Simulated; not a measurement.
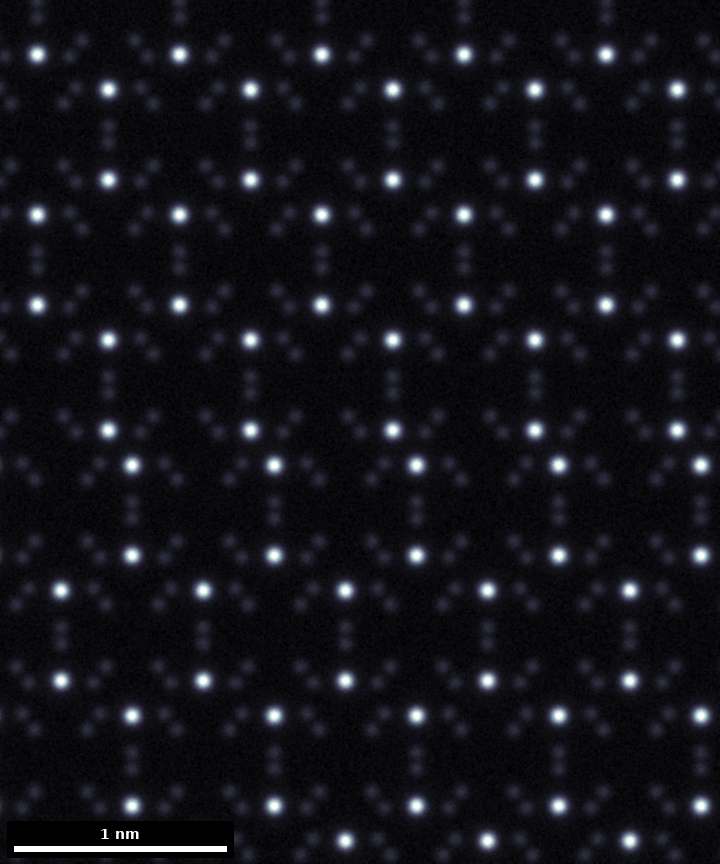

HAADF-like image of PaCl5 (C2/c, No. 15) along [101]. Simulation: incoherent imaging, intensity Z^1.6 per atom, probe width 0.50 Å, thin sample. The probe carries 15 % of its weight in a tail 2.5 times as wide. The display is stretched by a gamma of 0.65; percentages refer to the linear signal. Shot noise was added.

One planar defect was built into the perfect crystal by geometry alone, without relaxation. Host structure: a calculation's input that goes back to an entry of the Crystallography Open Database (an earlier step may have relaxed or displaced it).

Question: Where does the periodic pattern break, and how?

Answer: A planar fault (a stacking fault or antiphase boundary) runs horizontally about 21 Å below the top edge. The part above it is shifted along the boundary by 1/3 of the 6.68 Å repeat of the rows (2.2 Å to the right, the same as 4.5 Å to the left); both parts keep the same orientation.

Timing: the r2SCAN single point behind this (12 atoms in its input) took 36 s on 8 threads (processor not recorded). The program was a development build.
